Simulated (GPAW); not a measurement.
# Fe3Ge (Pm-3m) in GPAW: settings compared

The runs below take Fe3Ge through relaxation of cell and atoms, with PBEsol+D3(BJ), PBEsol+D3(BJ)+ATM, PBEsol+D4.

All numbers are computed with GPAW 26.7.0; they aren't measurements. Logs are shortened: lines on timing, memory, paths and dates and some standing lists are left out, and cuts for length are marked. The log counts tension as positive stress, the text compression.

## 1. Starting point

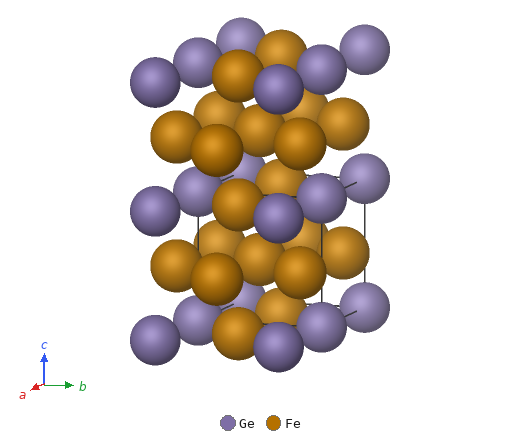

The structure, seen slightly off an axis (germanium purple, iron orange).

The cell comes from a database or a generator and needn't be the stable form of this composition.

## 2. Relaxation of cell and atoms, PBEsol+D3(BJ), collinear spin, ferromagnetic start

Contents of run.py:

```python
from ase import Atoms
from ase.calculators.mixing import SumCalculator
from ase.filters import FrechetCellFilter
from ase.io import write
from ase.optimize import BFGS
from dftd3.ase import DFTD3
from gpaw import GPAW, PW, setup_paths

setup_paths.insert(0, '.')

atoms = Atoms(['Ge', 'Fe', 'Fe', 'Fe'],
              cell=[[3.66050052, 0.0, 0.0],
                    [0.0, 3.66050052, 0.0],
                    [0.0, 0.0, 3.66050052]],
              scaled_positions=[[0.0, 0.0, 0.0],
                                [0.5, 0.0, 0.5],
                                [0.5, 0.5, 0.0],
                                [0.0, 0.5, 0.5]],
              pbc=True)
atoms.set_initial_magnetic_moments([0.0, 3.0, 3.0, 3.0])

calc = GPAW(mode=PW(600),
            xc='PBEsol',
            kpts={'size': (7, 7, 7), 'gamma': True},
            occupations={'name': 'fermi-dirac', 'width': 0.05},
            nbands=30,
            convergence={'density': 1e-05, 'forces': 0.0001},
            maxiter=150,
            txt='gpaw.txt')
atoms.calc = SumCalculator([calc, DFTD3(method='pbesol', damping='d3bj')])
opt = BFGS(FrechetCellFilter(atoms), trajectory='relax.traj', logfile='-')
done = opt.run(fmax=0.02, steps=60)
calc.write('gs.gpw')
write('result.traj', atoms)
print('Converged:', done)
print('Cell:', atoms.cell.cellpar().round(4))
print('Volume:', round(atoms.get_volume(), 4))
print(atoms.get_scaled_positions().round(5))
```

Potentials or basis: PAW data sets generated in the run's folder for this functional, pw.

Started as:

```
$ gpaw-setup -f PBEsol Fe Ge
$ OMP_NUM_THREADS=1 python run.py
```

gpaw.txt:

```text
__  _  _
 | _ |_)|_||  |
 |__||  | ||/\| - 26.7.0

Input parameters:
  mode=PW(ecut=600.0),
  convergence={'density': 1e-05, 'forces': 0.0001},
  kpts=MonkhorstPack(size=(7, 7, 7), gamma=True),
  maxiter=150,
  nbands=30,
  occupations=Occupations(name='fermi-dirac', width=0.05),
  xc=XC(name='PBEsol')

Diagonalizing LCAO Hamiltonian
Converting LCAO to pw mode
   .--------.
  /|        |
 * |        |
 |Fe        |
 | .-Fe-----.
 |/    Fe  /
 Ge-------*

Atoms  # Å, Bohr magnetons
|   | symbol |        x |        y |        z |    initial magnetic moments |
|---|--------|----------|----------|----------|-----------------------------|
| 0 |     Ge | 0.000000 | 0.000000 | 0.000000 | ( 0.0000,  0.0000,  0.0000) |
| 1 |     Fe | 1.830250 | 0.000000 | 1.830250 | ( 0.0000,  0.0000,  3.0000) |
| 2 |     Fe | 1.830250 | 1.830250 | 0.000000 | ( 0.0000,  0.0000,  3.0000) |
| 3 |     Fe | 0.000000 | 1.830250 | 1.830250 | ( 0.0000,  0.0000,  3.0000) |

Unit cell  # Å
| periodic |        x |        y |        z |  lengths |    angles |
|----------|----------|----------|----------|----------|-----------|
|      yes | 3.660501 | 0.000000 | 0.000000 | 3.660501 | 90.000000 |
|      yes | 0.000000 | 3.660501 | 0.000000 | 3.660501 | 90.000000 |
|      yes | 0.000000 | 0.000000 | 3.660501 | 3.660501 | 90.000000 |

Number of symmetries: 48
Symmetry operations  # r_c * U_cc + t_c -> r_c
|    | kind |            matrix            |
|----|------|------------------------------|
|  0 |  E   |  1, 0, 0,  0, 1, 0,  0, 0, 1 |
|  1 |  σ   |  1, 0, 0,  0, 1, 0,  0, 0,-1 |
|  2 |  σ   |  1, 0, 0,  0, 0, 1,  0, 1, 0 |
|  3 |  C4  |  1, 0, 0,  0, 0, 1,  0,-1, 0 |
|  4 |  C4  |  1, 0, 0,  0, 0,-1,  0, 1, 0 |
|  5 |  σ   |  1, 0, 0,  0, 0,-1,  0,-1, 0 |
|  6 |  σ   |  1, 0, 0,  0,-1, 0,  0, 0, 1 |
|  7 |  C2  |  1, 0, 0,  0,-1, 0,  0, 0,-1 |
|  8 |  σ   |  0, 1, 0,  1, 0, 0,  0, 0, 1 |
[... 261 lines left out ...]
        Fe
            Fe
             Fe
       Ge

Atoms  # Å, Bohr magnetons
|   | symbol |         x |         y |        z |    initial magnetic moments |
|---|--------|-----------|-----------|----------|-----------------------------|
| 0 |     Ge | -0.000000 | -0.000000 | 0.000000 | ( 0.0000,  0.0000, -0.0783) |
| 1 |     Fe |  1.822995 |  0.000000 | 1.822995 | ( 0.0000,  0.0000,  2.1596) |
| 2 |     Fe |  1.822995 |  1.822995 | 0.000000 | ( 0.0000,  0.0000,  2.1596) |
| 3 |     Fe | -0.000000 |  1.822995 | 1.822995 | ( 0.0000,  0.0000,  2.1596) |

Unit cell  # Å
| periodic |        x |         y |         z |  lengths |    angles |
|----------|----------|-----------|-----------|----------|-----------|
|      yes | 3.645990 |  0.000000 |  0.000000 | 3.645990 | 90.000000 |
|      yes | 0.000000 |  3.645990 | -0.000000 | 3.645990 | 90.000000 |
|      yes | 0.000000 | -0.000000 |  3.645990 | 3.645990 | 90.000000 |

Number of symmetries: 48
Symmetry operations  # r_c * U_cc + t_c -> r_c
|    | kind |            matrix            |
|----|------|------------------------------|
|  0 |  E   |  1, 0, 0,  0, 1, 0,  0, 0, 1 |
|  1 |  σ   |  1, 0, 0,  0, 1, 0,  0, 0,-1 |
|  2 |  σ   |  1, 0, 0,  0, 0, 1,  0, 1, 0 |
|  3 |  C4  |  1, 0, 0,  0, 0, 1,  0,-1, 0 |
|  4 |  C4  |  1, 0, 0,  0, 0,-1,  0, 1, 0 |
|  5 |  σ   |  1, 0, 0,  0, 0,-1,  0,-1, 0 |
|  6 |  σ   |  1, 0, 0,  0,-1, 0,  0, 0, 1 |
|  7 |  C2  |  1, 0, 0,  0,-1, 0,  0, 0,-1 |
|  8 |  σ   |  0, 1, 0,  1, 0, 0,  0, 0, 1 |
[... 259 lines left out ...]
        Fe
            Fe
             Fe
       Ge

Atoms  # Å, Bohr magnetons
|   | symbol |         x |         y |         z |    initial magnetic moments |
|---|--------|-----------|-----------|-----------|-----------------------------|
| 0 |     Ge | -0.000000 | -0.000000 | -0.000000 | ( 0.0000,  0.0000, -0.0778) |
| 1 |     Fe |  1.777676 | -0.000000 |  1.777676 | ( 0.0000,  0.0000,  2.1432) |
| 2 |     Fe |  1.777676 |  1.777676 |  0.000000 | ( 0.0000,  0.0000,  2.1432) |
| 3 |     Fe |  0.000000 |  1.777676 |  1.777676 | ( 0.0000,  0.0000,  2.1432) |

Unit cell  # Å
| periodic |        x |         y |        z |  lengths |    angles |
|----------|----------|-----------|----------|----------|-----------|
|      yes | 3.555353 |  0.000000 | 0.000000 | 3.555353 | 90.000000 |
|      yes | 0.000000 |  3.555353 | 0.000000 | 3.555353 | 90.000000 |
|      yes | 0.000000 | -0.000000 | 3.555353 | 3.555353 | 90.000000 |

Number of symmetries: 48
Symmetry operations  # r_c * U_cc + t_c -> r_c
|    | kind |            matrix            |
|----|------|------------------------------|
|  0 |  E   |  1, 0, 0,  0, 1, 0,  0, 0, 1 |
|  1 |  σ   |  1, 0, 0,  0, 1, 0,  0, 0,-1 |
|  2 |  σ   |  1, 0, 0,  0, 0, 1,  0, 1, 0 |
|  3 |  C4  |  1, 0, 0,  0, 0, 1,  0,-1, 0 |
|  4 |  C4  |  1, 0, 0,  0, 0,-1,  0, 1, 0 |
|  5 |  σ   |  1, 0, 0,  0, 0,-1,  0,-1, 0 |
|  6 |  σ   |  1, 0, 0,  0,-1, 0,  0, 0, 1 |
|  7 |  C2  |  1, 0, 0,  0,-1, 0,  0, 0,-1 |
|  8 |  σ   |  0, 1, 0,  1, 0, 0,  0, 0, 1 |
[... 241 lines left out ...]
No gap
No difference between direct/indirect transitions

Stress tensor  # eV/Ang^3
|         x |         y |         z |
|-----------|-----------|-----------|
| -0.047519 |  0.000000 |  0.000000 |
|  0.000000 | -0.047519 | -0.000000 |
|  0.000000 | -0.000000 | -0.047519 |

Forces  # eV/Ang
|        x |        y |        z |
|----------|----------|----------|
| -0.00000 |  0.00000 | -0.00000 |  # Ge   0
| -0.00000 |  0.00000 | -0.00000 |  # Fe   1
| -0.00000 |  0.00000 | -0.00000 |  # Fe   2
| -0.00000 | -0.00000 | -0.00000 |  # Fe   3

Interpolating wave functions to new cell

        Fe
            Fe
             Fe
       Ge

Atoms  # Å, Bohr magnetons
|   | symbol |         x |         y |         z |    initial magnetic moments |
|---|--------|-----------|-----------|-----------|-----------------------------|
| 0 |     Ge | -0.000000 | -0.000000 | -0.000000 | ( 0.0000,  0.0000, -0.0713) |
| 1 |     Fe |  1.783643 | -0.000000 |  1.783643 | ( 0.0000,  0.0000,  2.0487) |
| 2 |     Fe |  1.783643 |  1.783643 | -0.000000 | ( 0.0000,  0.0000,  2.0487) |
| 3 |     Fe |  0.000000 |  1.783643 |  1.783643 | ( 0.0000,  0.0000,  2.0487) |

Unit cell  # Å
| periodic |        x |         y |         z |  lengths |    angles |
|----------|----------|-----------|-----------|----------|-----------|
|      yes | 3.567286 |  0.000000 |  0.000000 | 3.567286 | 90.000000 |
|      yes | 0.000000 |  3.567286 | -0.000000 | 3.567286 | 90.000000 |
|      yes | 0.000000 | -0.000000 |  3.567286 | 3.567286 | 90.000000 |

Number of symmetries: 48
Symmetry operations  # r_c * U_cc + t_c -> r_c
|    | kind |            matrix            |
|----|------|------------------------------|
|  0 |  E   |  1, 0, 0,  0, 1, 0,  0, 0, 1 |
|  1 |  σ   |  1, 0, 0,  0, 1, 0,  0, 0,-1 |
|  2 |  σ   |  1, 0, 0,  0, 0, 1,  0, 1, 0 |
|  3 |  C4  |  1, 0, 0,  0, 0, 1,  0,-1, 0 |
|  4 |  C4  |  1, 0, 0,  0, 0,-1,  0, 1, 0 |
|  5 |  σ   |  1, 0, 0,  0, 0,-1,  0,-1, 0 |
|  6 |  σ   |  1, 0, 0,  0,-1, 0,  0, 0, 1 |
|  7 |  C2  |  1, 0, 0,  0,-1, 0,  0, 0,-1 |
|  8 |  σ   |  0, 1, 0,  1, 0, 0,  0, 0, 1 |
[... 239 lines left out ...]
No gap
No difference between direct/indirect transitions

Stress tensor  # eV/Ang^3
|         x |         y |         z |
|-----------|-----------|-----------|
| -0.032836 | -0.000000 |  0.000000 |
| -0.000000 | -0.032836 | -0.000000 |
|  0.000000 | -0.000000 | -0.032836 |

Forces  # eV/Ang
|        x |        y |        z |
|----------|----------|----------|
|  0.00000 |  0.00000 | -0.00000 |  # Ge   0
|  0.00000 |  0.00000 | -0.00000 |  # Fe   1
|  0.00000 |  0.00000 |  0.00000 |  # Fe   2
| -0.00000 | -0.00000 |  0.00000 |  # Fe   3

# Writing to gs.gpw (mode='')
```

stdout:

```text
Step          Energy          fmax
BFGS:    0      -35.840006        1.112139
BFGS:    1      -35.889276        0.960578
BFGS:    2      -36.014256        0.147495
BFGS:    3      -36.017672        0.009883
Converged: True
Cell: [ 3.5673  3.5673  3.5673 90.     90.     90.    ]
Volume: 45.3956
[[0.  0.  0. ]
 [0.5 0.  0.5]
 [0.5 0.5 0. ]
 [0.  0.5 0.5]]
```

It took 3.2 min on 1 thread of AMD EPYC 7R43 (Zen 3), shared host; peak memory 0.3 GiB.

Results:

```
Free energy                : -36.0306 eV
Relaxed volume             : 11.35 Å³/atom
Relaxed cell               : a = 3.567 Å, b = 3.567 Å, c = 3.567 Å, α = 90.00°, β = 90.00°, γ = 90.00°
Space group after relaxing : Pm-3m (No. 221)
Energy gained by relaxing  : 44.4 meV/atom
Ionic steps                : 4
Pressure after relaxing    : -0.1 GPa
Band gap on the k mesh     : none (metal or under the smearing width)
Net moment                 : 6.17 μB per cell
Site moments               : Ge -0.07; Fe +2.07 μB
Dispersion energy per atom : -0.380 eV
```

Step by step:
| step | energy change (eV) | largest force (eV/Å) | pressure (GPa) | volume (Å³) |
| --- | --- | --- | --- | --- |
| 1 | 0.0000 | 0.0000 | -14.53 | 49.05 |
| 2 | -0.0493 | 0.0000 | -12.70 | 48.47 |
| 3 | -0.1743 | 0.0000 | 2.10 | 44.94 |
| 4 | -0.1777 | 0.0000 | -0.14 | 45.40 |

Final structure:
```cif
data_structure
_symmetry_space_group_name_H-M 'P 1'
_symmetry_Int_Tables_number 1
_cell_length_a 3.5673
_cell_length_b 3.5673
_cell_length_c 3.5673
_cell_angle_alpha 90.000
_cell_angle_beta 90.000
_cell_angle_gamma 90.000
_cell_volume 45.40
loop_
_atom_site_label
_atom_site_type_symbol
_atom_site_fract_x
_atom_site_fract_y
_atom_site_fract_z
_atom_site_occupancy
Ge1 Ge 0.00000 0.00000 0.00000 1
Fe1 Fe 0.50000 0.00000 0.50000 1
Fe2 Fe 0.50000 0.50000 0.00000 1
Fe3 Fe 0.00000 0.50000 0.50000 1
```

Levels at points of the mesh, in eV from the Fermi level:
Spin up:
```csv
k point,band 15,band 16,band 17,band 18,band 19,band 20
"(0.00, 0.00, 0.00)",-1.25,-0.47,-0.08,-0.08,-0.08,3.78
```
Spin down:
| k point | band 7 | band 8 | band 9 | band 10 | band 11 | band 12 | band 13 | band 14 | band 15 | band 16 |
| --- | --- | --- | --- | --- | --- | --- | --- | --- | --- | --- |
| (0.00, 0.00, 0.00) | -2.73 | -1.21 | -1.21 | -1.21 | 0.12 | 0.12 | 0.12 | 1.35 | 1.35 | 1.57 |

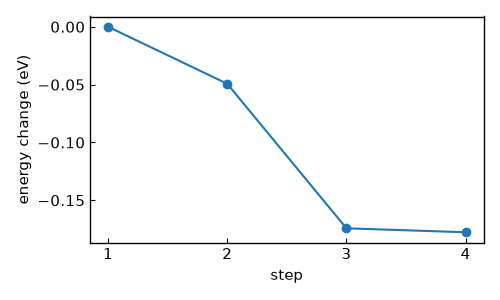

Energy along the run.

Caveat: each step starts from the last one's moments, so a moment once lost doesn't come back; the grids may change between steps.

## 3. Relaxation of cell and atoms, PBEsol+D3(BJ)+ATM, collinear spin, ferromagnetic start

Edit run.py of step 2 so:

```diff
@@ -29,3 +29,3 @@
             txt='gpaw.txt')
-atoms.calc = SumCalculator([calc, DFTD3(method='pbesol', damping='d3bj')])
+atoms.calc = SumCalculator([calc, DFTD3(damping='d3bj', params_tweaks=dict(method='pbesol', atm=True))])
 opt = BFGS(FrechetCellFilter(atoms), trajectory='relax.traj', logfile='-')
```

Potentials or basis: PAW data sets generated in the run's folder for this functional, pw.

Started as:

```
$ gpaw-setup -f PBEsol Fe Ge
$ OMP_NUM_THREADS=1 python run.py
```

It took 3.8 min on 1 thread of AMD EPYC 7R43 (Zen 3), shared host; peak memory 0.27 GiB.

Results (log left out):

```
Free energy                : -35.8665 eV
Relaxed volume             : 11.41 Å³/atom
Relaxed cell               : a = 3.573 Å, b = 3.573 Å, c = 3.573 Å, α = 90.00°, β = 90.00°, γ = 90.00°
Space group after relaxing : Pm-3m (No. 221)
Energy gained by relaxing  : 38.8 meV/atom
Ionic steps                : 4
Pressure after relaxing    : -0.1 GPa
Band gap on the k mesh     : none (metal or under the smearing width)
Net moment                 : 6.19 μB per cell
Site moments               : Ge -0.07; Fe +2.07 μB
Dispersion energy per atom : -0.337 eV
```

Step by step:
| step | energy change (eV) | largest force (eV/Å) | pressure (GPa) | volume (Å³) |
| --- | --- | --- | --- | --- |
| 1 | 0.0000 | 0.0000 | -13.62 | 49.05 |
| 2 | -0.0432 | 0.0000 | -11.88 | 48.50 |
| 3 | -0.1525 | 0.0000 | 1.85 | 45.22 |
| 4 | -0.1552 | 0.0000 | -0.12 | 45.63 |

Final structure:
```yaml
crystal:
  lattice:
    - [3.57332, 0.00000, 0.00000]
    - [0.00000, 3.57332, 0.00000]
    - [0.00000, 0.00000, 3.57332]
  atoms:
    - { symbol: Ge, position: [0.00000, 0.00000, 0.00000] }
    - { symbol: Fe, position: [0.50000, 0.00000, 0.50000] }
    - { symbol: Fe, position: [0.50000, 0.50000, 0.00000] }
    - { symbol: Fe, position: [0.00000, 0.50000, 0.50000] }
```

Levels at points of the mesh, in eV from the Fermi level:
Spin up:
```tsv
k point	band 13	band 14	band 15	band 16	band 17	band 18	band 19	band 20	band 21	band 22
(0.00, 0.00, 0.00)	-1.29	-1.26	-1.26	-0.49	-0.10	-0.10	-0.10	3.73	7.11	7.11
```
Spin down:
| k point | band 8 | band 9 | band 10 | band 11 | band 12 | band 13 | band 14 | band 15 |
| --- | --- | --- | --- | --- | --- | --- | --- | --- |
| (0.00, 0.00, 0.00) | -1.21 | -1.21 | -1.21 | 0.13 | 0.13 | 0.13 | 1.35 | 1.35 |

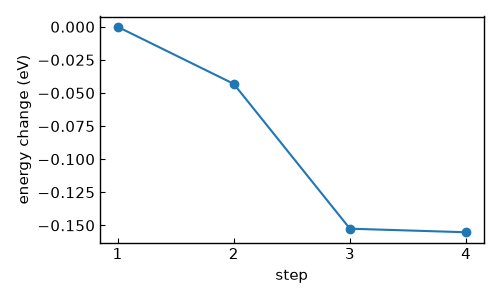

Energy along the run.

Caveat: each step starts from the last one's moments, so a moment once lost doesn't come back; the grids may change between steps. Zero-point motion and thermal expansion aren't in these numbers.

## 4. Relaxation of cell and atoms, PBEsol+D4, collinear spin, ferromagnetic start

Edit run.py of step 3 so:

```diff
@@ -5,3 +5,3 @@
 from ase.optimize import BFGS
-from dftd3.ase import DFTD3
+from dftd4.ase import DFTD4
 from gpaw import GPAW, PW, setup_paths
@@ -29,3 +29,3 @@
             txt='gpaw.txt')
-atoms.calc = SumCalculator([calc, DFTD3(damping='d3bj', params_tweaks=dict(method='pbesol', atm=True))])
+atoms.calc = SumCalculator([calc, DFTD4(method='pbesol')])
 opt = BFGS(FrechetCellFilter(atoms), trajectory='relax.traj', logfile='-')
```

Started as:

```
$ gpaw-setup -f PBEsol Fe Ge
$ OMP_NUM_THREADS=1 python run.py
```

It took 3 min on 1 thread of AMD EPYC 7R43 (Zen 3), shared host; peak memory 0.27 GiB.

It converged, with:

* Free energy: -35.4668 eV
* Relaxed volume: 11.47 Å³/atom
* Relaxed cell: a = 3.580 Å, b = 3.580 Å, c = 3.580 Å, α = 90.00°, β = 90.00°, γ = 90.00°
* Space group after relaxing: Pm-3m (No. 221)
* Energy gained by relaxing: 33.2 meV/atom
* Ionic steps: 4
* Pressure after relaxing: -0.1 GPa
* Band gap on the k mesh: none (metal or under the smearing width)
* Net moment: 6.20 μB per cell
* Site moments: Ge -0.07; Fe +2.08 μB
* Dispersion energy per atom: -0.236 eV

The path:
| step | energy change (eV) | largest force (eV/Å) | pressure (GPa) | volume (Å³) |
| --- | --- | --- | --- | --- |
| 1 | 0.0000 | 0.0000 | -12.59 | 49.05 |
| 2 | -0.0369 | 0.0000 | -10.97 | 48.54 |
| 3 | -0.1307 | 0.0000 | 1.62 | 45.51 |
| 4 | -0.1329 | 0.0000 | -0.11 | 45.87 |

Final structure:
```
Ge Fe
1.0
     3.57956    0.00000    0.00000
     0.00000    3.57956    0.00000
     0.00000    0.00000    3.57956
Ge Fe
1 3
Direct
  0.00000 0.00000 0.00000
  0.50000 0.00000 0.50000
  0.50000 0.50000 0.00000
  0.00000 0.50000 0.50000
```

Levels at points of the mesh, in eV from the Fermi level:
Spin up:
```
           k point  band 15  band 16  band 17  band 18  band 19  band 20
(0.00, 0.00, 0.00)    -1.27    -0.50    -0.12    -0.12    -0.12     3.67
```
Spin down:
| k point | band 7 | band 8 | band 9 | band 10 | band 11 | band 12 | band 13 | band 14 | band 15 | band 16 |
| --- | --- | --- | --- | --- | --- | --- | --- | --- | --- | --- |
| (0.00, 0.00, 0.00) | -2.69 | -1.21 | -1.21 | -1.21 | 0.13 | 0.13 | 0.13 | 1.34 | 1.34 | 1.56 |

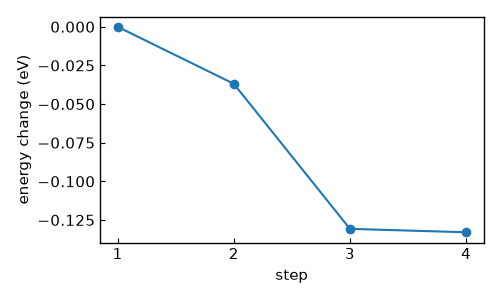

Energy along the run.

Caveat: each step starts from the last one's moments, so a moment once lost doesn't come back; the grids may change between steps.

## 5. Summary

| level | gap on the mesh (eV) | pressure (GPa) | moment (μB) | V0 (Å³/atom) |
| --- | --- | --- | --- | --- |
| PBEsol+D3(BJ) | none | -0.1 | 6.17 | 11.35 |
| PBEsol+D3(BJ)+ATM | none | -0.1 | 6.19 | 11.41 |
| PBEsol+D4 | none | -0.1 | 6.20 | 11.47 |

Alike in all rows: task relaxation of cell and atoms; potentials or basis PAW data sets generated in the run's folder for this functional, pw; spin collinear, ferromagnetic start; cell relaxed; k mesh 7 × 7 × 7; cutoff (eV) 600; smearing fermi-dirac 0.05 eV.

Caveats: each step starts from the last one's moments, so a moment once lost doesn't come back; the grids may change between steps.

Absolute energies hang on the potentials; compare differences alone.
